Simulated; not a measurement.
Take the following structure.

```yaml
crystal:
  lattice:
    - [4.48173, 0.00000, 0.00000]
    - [0.00000, 4.48173, 0.00000]
    - [0.00000, 0.00000, 4.48173]
  atoms:
    - { symbol: K, position: [0.50000, 0.50000, 0.50000] }
    - { symbol: Ca, position: [0.00000, 0.00000, 0.00000] }
    - { symbol: F, position: [0.00000, 0.50000, 0.00000] }
    - { symbol: F, position: [0.00000, 0.00000, 0.50000] }
    - { symbol: F, position: [0.50000, 0.00000, 0.00000] }
```

### Summarise the structure in words.

Its composition is KCaF₃. Space group: Pm-3m (No. 221). Lattice: primitive cubic. Among the common structure types it is cubic perovskite. One cell contains 1 K, 1 Ca, 3 F, 5 atoms in all. About every K there are twelve F in a cuboctahedral arrangement at 3.17 Å. The neighbours of Ca are six F in an octahedral arrangement at 2.24 Å. F is linked to four K and two Ca in a distorted octahedral arrangement (3.17 Å to K, 2.24 Å to Ca). The bonds build a three-dimensional framework.

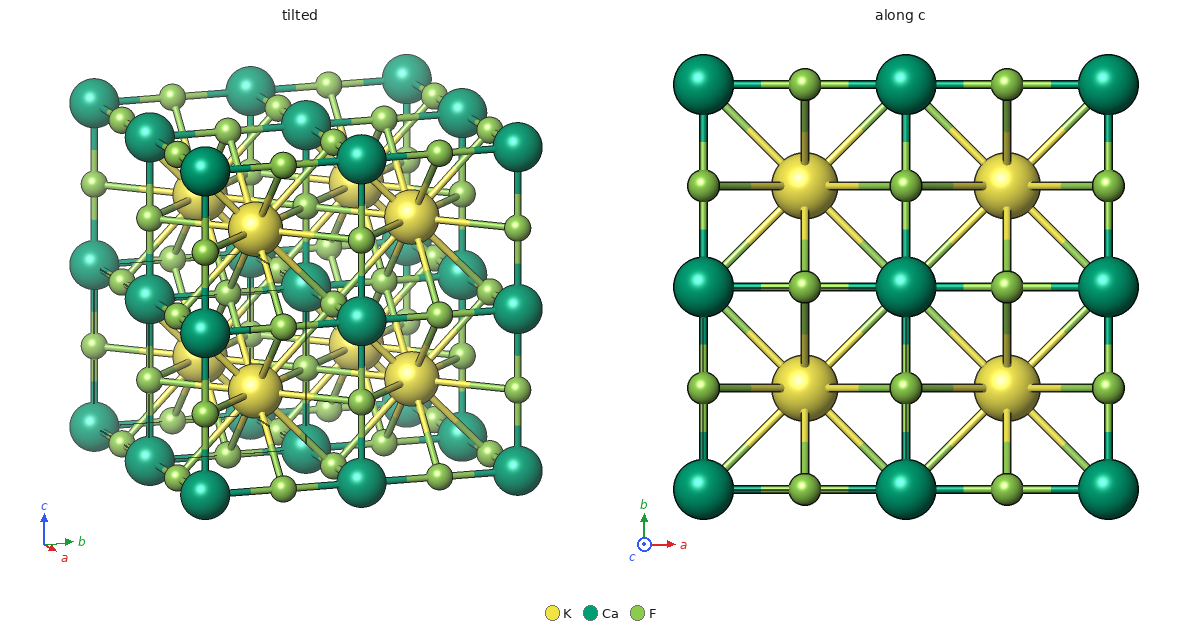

Shown here is a ball-and-stick view of the crystal, taken slightly off an axis and along the c axis. One conventional unit cell is drawn solid; the view covers 2×2×2 cells.

Provenance: a structure listed in the Materials Project. Earlier steps of the study may have refined or changed the cell and positions. An electronic-structure calculation with the program was run on it.

The PBE single point behind this (5 atoms in its input) took 2.5 s of wall time on one thread (processor not recorded). The program was a development build.
